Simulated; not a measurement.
Si₅₃Ag₂ (cell with a defect)

Input file:

```
crystal:
  lattice:
    - [-8.2045149714, 8.2045149714, 0.0]
    - [-8.2045149714, 0.0, 8.2045149714]
    - [0.0, 8.2045149714, 8.2045149714]
  atoms:
    - { symbol: Ag, position: [0.7418317172, 0.7332262487, 0.7868122854] }
    - { symbol: Si, position: [0.0833333333, 0.75, 0.75] }
    - { symbol: Si, position: [0.75, 0.0833333333, 0.75] }
    - { symbol: Si, position: [0.75, 0.75, 0.0833333333] }
    - { symbol: Si, position: [0.4166666667, 0.75, 0.75] }
    - { symbol: Si, position: [0.0833333333, 0.0833333333, 0.75] }
    - { symbol: Si, position: [0.0833333333, 0.75, 0.0833333333] }
    - { symbol: Si, position: [0.75, 0.4166666667, 0.75] }
    - { symbol: Si, position: [0.75, 0.0833333333, 0.0833333333] }
    - { symbol: Si, position: [0.75, 0.75, 0.4166666667] }
    - { symbol: Si, position: [0.4166666667, 0.0833333333, 0.75] }
    - { symbol: Si, position: [0.4166666667, 0.75, 0.0833333333] }
    - { symbol: Si, position: [0.0833333333, 0.4166666667, 0.75] }
    - { symbol: Si, position: [0.0833333333, 0.0833333333, 0.0833333333] }
    - { symbol: Si, position: [0.0833333333, 0.75, 0.4166666667] }
    - { symbol: Si, position: [0.75, 0.4166666667, 0.0833333333] }
    - { symbol: Si, position: [0.75, 0.0833333333, 0.4166666667] }
    - { symbol: Si, position: [0.4166666667, 0.4166666667, 0.75] }
    - { symbol: Si, position: [0.4166666667, 0.0833333333, 0.0833333333] }
    - { symbol: Si, position: [0.4166666667, 0.75, 0.4166666667] }
    - { symbol: Si, position: [0.0833333333, 0.4166666667, 0.0833333333] }
    - { symbol: Si, position: [0.0833333333, 0.0833333333, 0.4166666667] }
    - { symbol: Si, position: [0.75, 0.4166666667, 0.4166666667] }
    - { symbol: Si, position: [0.4166666667, 0.4166666667, 0.0833333333] }
    - { symbol: Si, position: [0.4166666667, 0.0833333333, 0.4166666667] }
    - { symbol: Si, position: [0.0833333333, 0.4166666667, 0.4166666667] }
    - { symbol: Si, position: [0.4166666667, 0.4166666667, 0.4166666667] }
    - { symbol: Si, position: [0.85, 0.85, 0.45] }
    - { symbol: Si, position: [0.1666666667, 0.8333333333, 0.5] }
    - { symbol: Si, position: [0.8333333333, 0.1666666667, 0.5] }
    - { symbol: Si, position: [0.8333333333, 0.8333333333, 0.8333333333] }
    - { symbol: Si, position: [0.5, 0.8333333333, 0.5] }
    - { symbol: Si, position: [0.1666666667, 0.1666666667, 0.5] }
    - { symbol: Si, position: [0.1666666667, 0.8333333333, 0.8333333333] }
    - { symbol: Si, position: [0.8333333333, 0.5, 0.5] }
    - { symbol: Si, position: [0.8333333333, 0.1666666667, 0.8333333333] }
    - { symbol: Si, position: [0.8333333333, 0.8333333333, 0.1666666667] }
    - { symbol: Si, position: [0.5, 0.1666666667, 0.5] }
    - { symbol: Si, position: [0.5, 0.8333333333, 0.8333333333] }
    - { symbol: Si, position: [0.1666666667, 0.5, 0.5] }
    - { symbol: Si, position: [0.1666666667, 0.1666666667, 0.8333333333] }
    - { symbol: Si, position: [0.1666666667, 0.8333333333, 0.1666666667] }
    - { symbol: Si, position: [0.8333333333, 0.5, 0.8333333333] }
    - { symbol: Si, position: [0.8333333333, 0.1666666667, 0.1666666667] }
    - { symbol: Si, position: [0.5, 0.5, 0.5] }
    - { symbol: Si, position: [0.5, 0.1666666667, 0.8333333333] }
    - { symbol: Si, position: [0.5, 0.8333333333, 0.1666666667] }
    - { symbol: Si, position: [0.1666666667, 0.5, 0.8333333333] }
    - { symbol: Si, position: [0.1666666667, 0.1666666667, 0.1666666667] }
    - { symbol: Si, position: [0.8333333333, 0.5, 0.1666666667] }
    - { symbol: Si, position: [0.5, 0.5, 0.8333333333] }
    - { symbol: Si, position: [0.5, 0.1666666667, 0.1666666667] }
    - { symbol: Si, position: [0.1666666667, 0.5, 0.1666666667] }
    - { symbol: Si, position: [0.5, 0.5, 0.1666666667] }
    - { symbol: Ag, position: [0.8016666667, 0.8016666667, 0.595] }
  host:
    lattice:
      - [0.0, 2.7348383238, 2.7348383238]
      - [2.7348383238, 0.0, 2.7348383238]
      - [2.7348383238, 2.7348383238, 0.0]
    atoms:
      - { symbol: Si, position: [0.75, 0.75, 0.75] }
      - { symbol: Si, position: [0.5, 0.5, 0.5] }
basis:
  ecutwfc: 420
  xc_grid: 2
kpoints:
  mp_grid: { grid: [2, 2, 2], shift: [0.0, 0.0, 0.0] }
hamiltonian:
  xc: pbe
scf:
  occupations: { method: gaussian, width: 0.01 }
output:
  forces: true
  stress: false
  eigenvalues: true
  charged_corrections:
    defect_position: [0.75, 0.75, 0.75]
    epsilon: [[12.9813, 0.0, 0.0], [0.0, 12.9813, 0.0], [0.0, 0.0, 12.9813]]
  write_density: true
  write_potential: true
  elf: true
  volumetric_format: npy
relax:
  adjacent_minimum: "off"
  f_tol: 0.025
  max_steps: 60
```

Launched as:

```sh
dft run input.yaml --threads 8 --pin off --max-ram 22528MiB --backend cpu --events-out ev --progress --plain --runs-dir out
```

The fields are those of the run's last geometry, not of the input's.

Theory: DFT PBE, scalar-relativistic, plane waves, PAW.

Predict the valence pseudo-density and electron localisation function between the atoms.

Si–Si (2.31 Å): ρ at the midpoint is about 0.59 e/Å³; the ELF peaks at about 0.95 between the atoms.
Si–Ag (2.43 Å): ρ at the midpoint is about 0.49 e/Å³; the ELF peaks at about 0.75 in the valence shell of Si, 0.8 Å from its nucleus, and is about 0.40 at the midpoint.
Si–Si (2.35 Å): the density is about 0.57 e/Å³ at the midpoint; the ELF peaks at about 0.95 between the atoms.

Does the calculation give a band gap?

It has no gap at the Fermi level in this calculation.

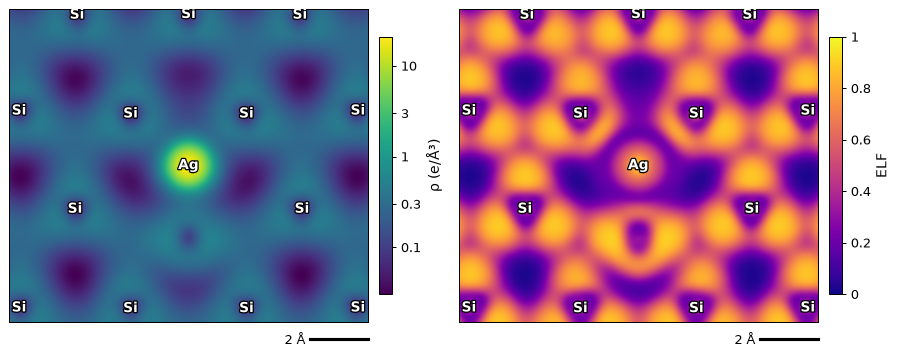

Computed valence pseudo-density and electron localisation function on the (010) plane of the calculation cell, in this order. Atoms just off the plane (Si, 0.3 Å away) can leave unmarked features too.

The density is the valence pseudo-density of a PAW calculation; it isn't the true density close to the nuclei.

Run time: a run of the PBE relaxation behind this (55 atoms in its input) took 5.1 min (wall time) on 8 threads of Arm Neoverse V1, with a peak memory of 8 GiB. The machine was shared, and the program was a development build.
